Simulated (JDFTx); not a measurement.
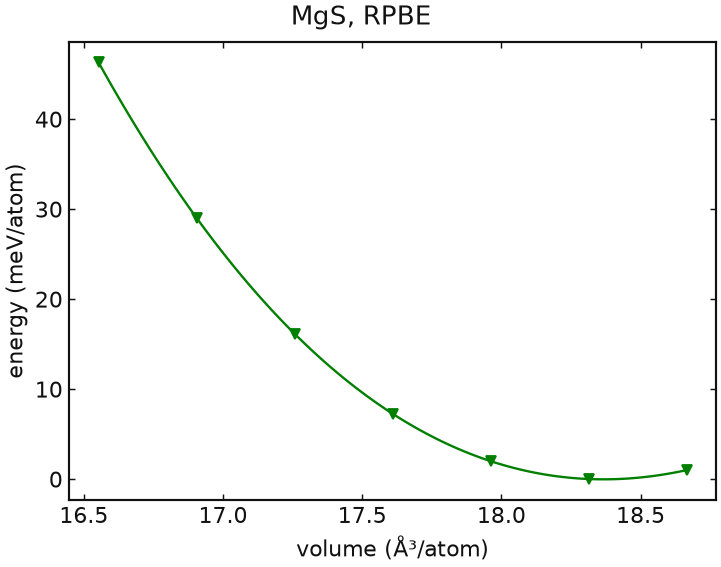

Plotted: energy against volume for MgS, space group Fm-3m (No. 225).

Cell as given: a = 3.679 Å, b = 3.679 Å, c = 3.679 Å, α = 60.00°, β = 60.00°, γ = 60.00°; 2 atoms.

Calculation (JDFTx 1.7.0 (patched build)): plane-wave DFT, no spin polarisation; energies at scaled volumes of the given cell, shape and fractions fixed, counted from the fit's minimum, third-order Birch-Murnaghan fit. Level: RPBE.

```tsv
setting	value
k mesh	9×9×9
occupations	Fermi–Dirac
smearing width	0.05 eV
potentials	PseudoDojo SR PBE 0.5 standard
wave cutoff	1143 eV
density cutoff	9143 eV
```

This calculation gives: equilibrium volume 18.37 Å³/atom and bulk modulus 69.6 GPa.

Now Mg is replaced by Hg on all its sites, which gives HgS in the same structure. The second calculation uses wave cutoff 897.976 eV. Predict the effect.

The equilibrium volume rises from 18.37 to 22.33 Å³/atom (+22 %) and the bulk modulus falls from 69.6 to 56.9 GPa (−18 %).

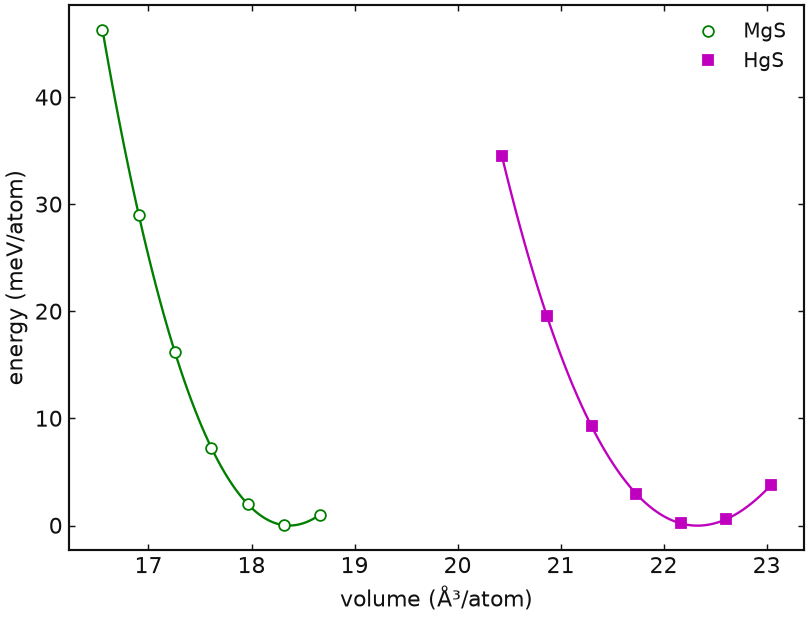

The two results together.

For HgS, limits of the calculation: spin-orbit coupling left out, heavy elements.

V0 and the bulk modulus come from third-order Birch–Murnaghan fits.
